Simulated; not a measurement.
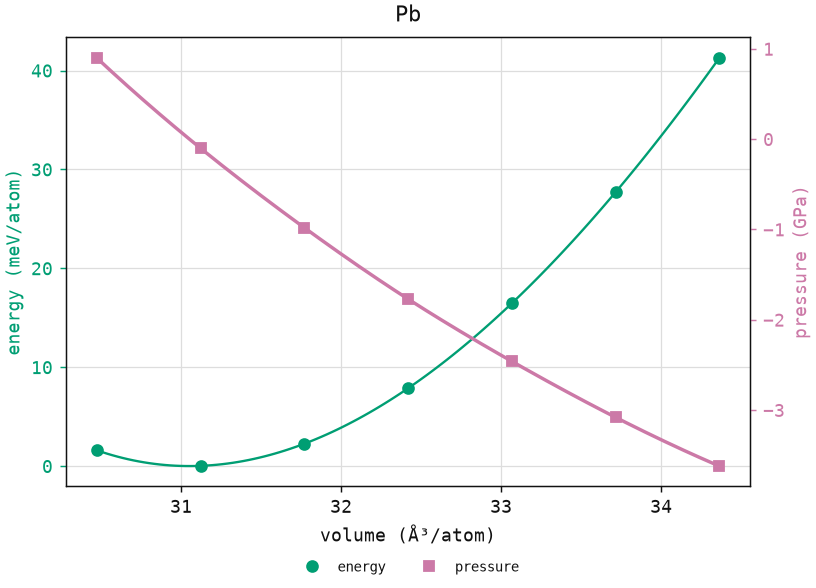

The plot gives the computed energy and pressure against volume for Pb, space group C2/m (No. 12).

The given structure:
```cif
data_structure
_symmetry_space_group_name_H-M 'P 1'
_symmetry_Int_Tables_number 1
_cell_length_a 3.5067
_cell_length_b 3.5067
_cell_length_c 6.4519
_cell_angle_alpha 106.506
_cell_angle_beta 106.506
_cell_angle_gamma 59.886
_cell_volume 64.84
loop_
_atom_site_label
_atom_site_type_symbol
_atom_site_fract_x
_atom_site_fract_y
_atom_site_fract_z
_atom_site_occupancy
Pb1 Pb 0.90851 0.90851 0.72629 1
Pb2 Pb 0.09149 0.09149 0.27371 1
```

Computed with an electronic-structure code: all-electron LAPW DFT, no spin polarisation; energies at scaled volumes of the given cell, shape and fractions fixed, counted from the fit's minimum, third-order Birch-Murnaghan fit. Level: PBEsol.

k mesh 9×9×5; occupations Fermi–Dirac; smearing width 0.05 eV; potentials all electron LAPW, scalar relativistic; program settings basis error eV/atom 0.001.

> How stiff is the solid, and where is its volume at rest?

A third-order Birch–Murnaghan fit gives V0 = 31.05 Å³/atom, B0 = 45.6 GPa and B′ = 4.8.

> How does the pressure vary with volume?

It falls from 0.90 GPa at volume 30.47 Å³/atom to −3.62 GPa at 34.36 Å³/atom, and changes sign near 31.06 Å³/atom.

Note: spin-orbit coupling left out, heavy elements; the atomic fractions, and in a volume scan the shape, are frozen while scaling, which makes layered, chain and framework solids too stiff.

The computed values:

| volume (Å³/atom) | energy (meV/atom) | pressure (GPa) |
| --- | --- | --- |
| 30.47 | 1.60 | 0.90 |
| 31.12 | 0.02 | −0.10 |
| 31.77 | 2.26 | −0.98 |
| 32.42 | 7.86 | −1.77 |
| 33.07 | 16.46 | −2.46 |
| 33.71 | 27.70 | −3.08 |
| 34.36 | 41.28 | −3.62 |

The PBEsol equation of state behind this (2 atoms in its input) took 2.8 min of wall time on one thread of Intel Xeon Platinum 8488C (Sapphire Rapids). The host was shared, and the program was a development build.
